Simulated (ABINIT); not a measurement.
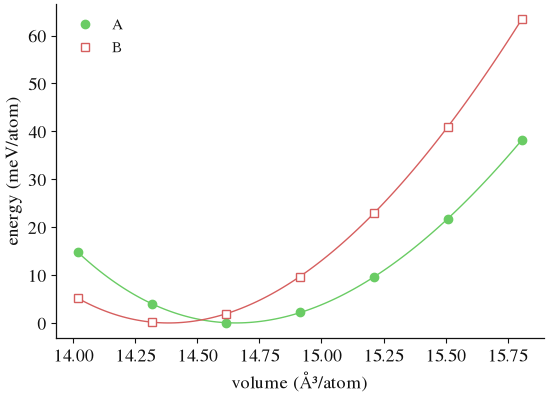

The figure compares two calculations of the energy against volume, each curve from its own zero. The first is for ZrPbO₃, space group Pm-3m (No. 221).

The cell holds 5 atoms.

Calculation (ABINIT 10.8.3): plane-wave DFT, no spin polarisation; energies at scaled volumes of the given cell, shape and fractions fixed, counted from the fit's minimum, third-order Birch-Murnaghan fit. Level: r2SCAN.

k mesh 6×6×6; occupations Fermi–Dirac; smearing width 0.05 eV; potentials JTH PAW PBE v2.0; wave cutoff 761.9 eV; program settings ecut fine grid 1360.57 eV.

In the second, the level changes from r2SCAN to PBE. The second calculation uses wave cutoff 625.8619 eV.

Which of A and B is the second calculation, and what did the change do?

Answer. A. The equilibrium volume rises from 14.38 to 14.65 Å³/atom (+1.9 %) and the bulk modulus falls from 170 to 157 GPa (−7.6 %).

For both, limits of the calculation: pressures at fixed basis lie under the slope of the energies; spin-orbit coupling left out, heavy elements.

V0 and the bulk modulus come from third-order Birch–Murnaghan fits.

Wall time of the runs with 5 atoms in the input: PBE equation of state, 8.3 min on one thread of AMD EPYC 7R43 (Zen 3); r2SCAN equation of state, 25 min on 4 MPI ranks of Intel Xeon Platinum 8259CL (Skylake/Cascade Lake). The times give a sense of scale, and aren't a controlled comparison. The hosts were shared with other jobs, which can slow a run.
